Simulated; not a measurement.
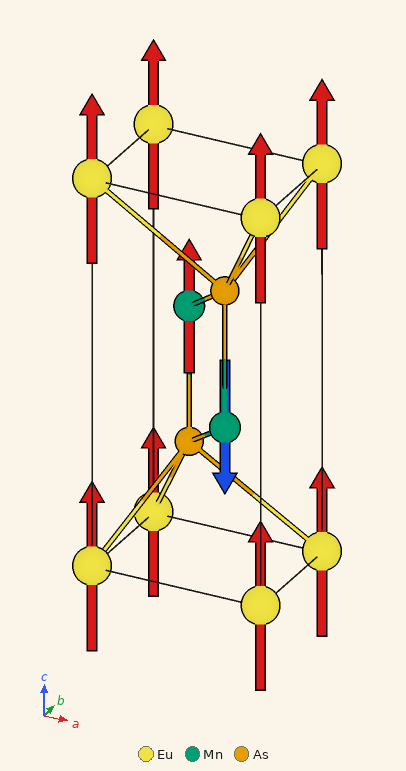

A ball-and-stick picture of a crystal structure, seen slightly off an axis. Atoms at the boundary of the simulation cell (the box) are drawn once for each face, edge or corner they touch. Arrows are the site magnetic moments above 0.25 μB (those induced on non-metal atoms are left out); longer means larger, and red and blue are up and down (without spin-orbit coupling the axis itself is arbitrary).

This is the state reached for EuMn₂As₂. The numbers come from DFT PBE, scalar-relativistic, plane waves, PAW, using plane waves up to 420 eV, k-point mesh 8×8×4, Gaussian smearing of 0.05 eV, collinear spins.

What is the magnetic arrangement?

Answer. Ferrimagnetic (within this cell). Site moments: 1 Eu +6.6 μB, 1 Mn +3.2 μB and 1 Mn −3.2 μB. The net spin moment of the whole cell is 6.9 μB.

Starting structure: a structure as deposited in the Crystallography Open Database. It was relaxed at fixed volume with DFT PBE, scalar-relativistic, plane waves, PAW.

At this level of theory the run's own cell isn't at rest (compressed, at 5 GPa), so its distances can differ from those at equilibrium, the more so the softer the solid, and its magnetic state may change on relaxation.

The PBE fixed-volume relaxation behind this (5 atoms in its input) took 44 s of wall time on 4 threads of AMD EPYC 7R43 (Zen 3), with a peak memory of 0.71 GiB. Command: `dft run input.yaml --threads 4 --pin off --max-ram 7168MiB --backend cpu --events-out ev --progress --plain --runs-dir out`. The host was shared, so the time is rough. The program was a development build.
